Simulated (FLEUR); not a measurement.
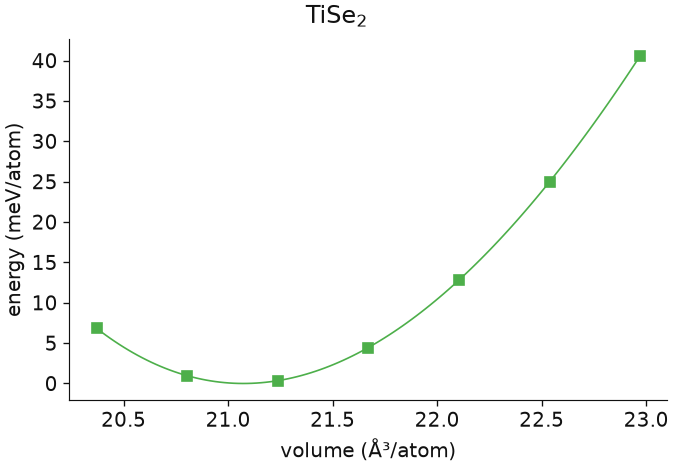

Plotted: energy against volume for TiSe₂, space group P-3m1 (No. 164).

Cell as given: a = 3.536 Å, b = 3.536 Å, c = 6.004 Å, α = 90.00°, β = 90.00°, γ = 120.00°; 3 atoms.

How it was computed, with FLEUR MaX-R8.1 (later development tree): all-electron LAPW DFT, no spin polarisation; energies at scaled volumes of the given cell, shape and fractions fixed, counted from the fit's minimum, third-order Birch-Murnaghan fit. Level: PBEsol.

| setting | value |
| --- | --- |
| k mesh | 9×9×5 |
| occupations | Fermi–Dirac |
| smearing width | 0.05 eV |
| potentials | all electron |
| program settings | basis FLAPW, kmax 4.52 1/bohr |

What equilibrium volume and bulk modulus follow from the curve?

A third-order Birch–Murnaghan fit gives V0 = 21.07 Å³/atom, B0 = 88.3 GPa and B′ = 4.2.

Limits of the calculation: shape and atomic fractions are frozen while scaling, which makes layered, chain and framework solids too stiff.
